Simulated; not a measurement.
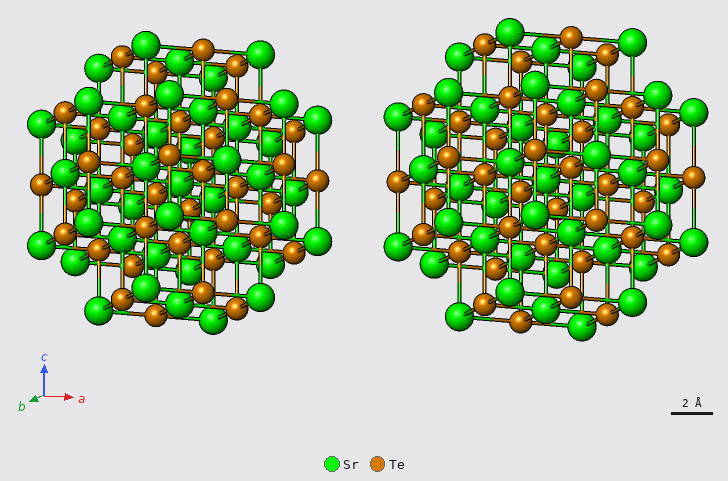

Two geometries of solid SrTe (a generated structure, set up in Fm-3m) (coarse preliminary run), drawn at one scale. One is the start of a relaxation, the other its converged end. The picture is a ball-and-stick view of the conventional cell (4 times the calculation's cell), seen from a free direction. Lengths and directions refer to the drawn axes.

Theory: DFT PBEsol, scalar-relativistic, plane waves, PAW. (plane-wave cutoff 420 eV; k-point mesh 6 × 6 × 6; occupations gaussian; smearing width 0.1 eV; no spin polarisation; cell and atoms relaxed; force threshold 0.05 eV/Å; at most 60 steps)

Which of the two is the end point?

Answer. The right one is the relaxed one. Case: Sb → Te, Y → Sr on all its sites, cell and atoms relaxed. No atom moves by more than 0.005 Å relative to the cell. The drawn cell changes as follows: a = b = c 6.169 → 6.603 Å (+7.0 %); the volume changes by +22.7 %. Near-neighbour distances that change, for instance: Sr–Te 3.084 → 3.302 Å. The space group stays Fm-3m (No. 225). Over 3 accepted moves (4 points after the start) the energy falls by 199 meV per atom. All forces vanish by symmetry, so only the cell relaxes. The pressure goes from 11.39 to 0.06 GPa. The SCF was repeated once at an unchanged geometry on a basis and grid sized afresh for the cell, which shifted the energy by 0.5 meV per atom at most.

Time and hardware: the PBEsol cell relaxation behind this (2 atoms in its input) took 5.5 s (wall time) on one thread (processor not recorded). The program was a development build.
